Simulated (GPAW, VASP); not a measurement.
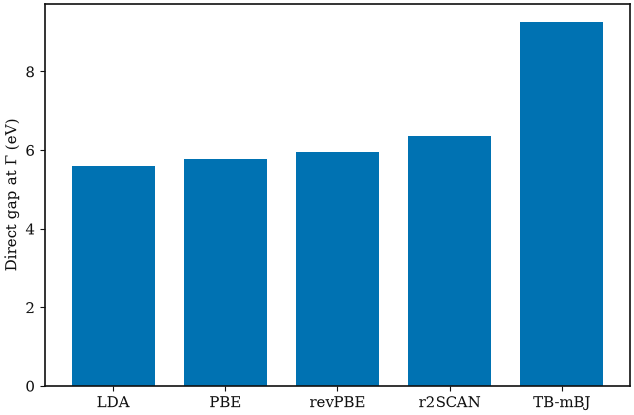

Direct gap at Γ, by several methods on one cell of SiO₂, space group R32 (No. 155), 9 atoms in the primitive cell; a = 7.951 Å, c = 7.850 Å (hexagonal axes). All runs are without spin-orbit coupling and carry no moments. The cell is at 7 GPa in PBE.

How do the methods rank at Γ?

Answer. From low to high: LDA 5.59, PBE 5.76, revPBE 5.95, r2SCAN 6.37, TB-mBJ 9.26 eV.

```csv
method,program,Γ (eV)
LDA,GPAW,5.59
PBE,GPAW,5.76
revPBE,GPAW,5.95
r2SCAN,VASP,6.37
TB-mBJ,GPAW,9.26
```

Settings. LDA: the program's PAW data sets (release 1.2.1) made for this functional, 4×4×4 k mesh, 800 eV cutoff, Fermi-Dirac smearing of 0.05 eV (GPAW). PBE: GPAW PAW data sets (gpaw-data 1.2.1), 5×5×5 k mesh, 800 eV cutoff, Fermi-Dirac smearing of 0.05 eV (GPAW). revPBE: the program's PAW data sets (release 1.2.1) made for this functional, 4×4×4 k mesh, 800 eV cutoff, Fermi-Dirac smearing of 0.05 eV (GPAW). r2SCAN: VASP PAW PBE potentials, release 64 (Si, O), 6×6×6 k mesh, 520 eV cutoff, Gaussian smearing of 0.02 eV (VASP). TB-mBJ: GPAW PAW data sets for LDA (gpaw-data 1.2.1), 4×4×4 k mesh, 800 eV cutoff, Fermi-Dirac smearing of 0.05 eV (GPAW 26.7.0).

These are five of the 9 methods that were run on this cell. The runs come from different programs and meshes, which adds differences of its own. The usual form of SiO2 is α-quartz. LDA, GGA and most meta-GGA functionals understate gaps. r2SCAN and TB-mBJ: the PAW data sets were made with another functional. TB-mBJ: this is a model potential built to give gaps, with no total energy.

Wall times: LDA single point in GPAW, 72 s on one thread; revPBE single point in GPAW, 73 s on one thread; PBE single point in GPAW, 2.3 min on one thread; TB-mBJ single point in GPAW, 8.8 min on one thread. They ran on various Arm Neoverse and Intel Xeon processors. The hosts were shared, so the times are rough.
